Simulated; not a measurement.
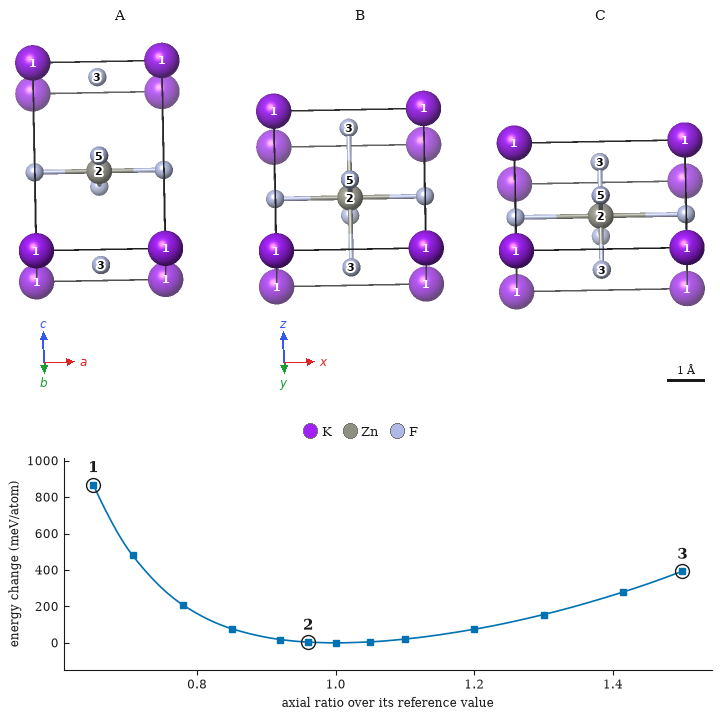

A scan of a crystal of KZnF₃ (Pm-3m): the ratio of the cell's length along z to its lengths across, counted as 1 for the reference, is changed at fixed volume (a tetragonal or Bain path), with the atoms kept at their fractional coordinates. x, y and z are the Cartesian axes of the input. The frames are shuffled; the numbered points of the plot belong to them. The picture is a ball-and-stick view of the cell of the calculation, seen along the b axis, with a slight tilt.

Method: DFT r2SCAN, scalar-relativistic, plane waves, PAW. (plane-wave cutoff 500 eV; k-point mesh 6 × 6 × 6; occupations gaussian; smearing width 0.05 eV; no spin polarisation). Energies (free energies at the smearing named) are counted from the cell as listed in its source, which wasn't relaxed.

Which frame belongs to which numbered point?

Answer. Point 1 is frame C (the relative ratio 0.65, 869 meV/atom); 2 is frame B (the relative ratio 0.96, 4 meV/atom); 3 is frame A (the relative ratio 1.50, 393 meV/atom). Of the computed points the lowest is at the relative ratio 1.00, 0 meV/atom. The end points stand at 869 meV/atom (0.65) and 393 meV/atom (1.50). The distortion takes the space group from Pm-3m to P4/mmm. At the relative ratio 1.50 the cell of the drawing goes a 4.050 → 3.538 Å, b 4.050 → 3.538 Å, c 4.050 → 5.307 Å.

Cost: 13 of the runs behind this (r2SCAN single point; inputs of 5 atoms) needed 8.8 to 17 s of wall time each (median 13 s), on one thread of Arm Neoverse V1. Launch command: `dft run input.yaml --threads 1 --pin off --max-ram 2560MiB --backend cpu --events-out ev --progress --plain --runs-dir out`. The hosts were shared, so the times are rough. The program was a development build.
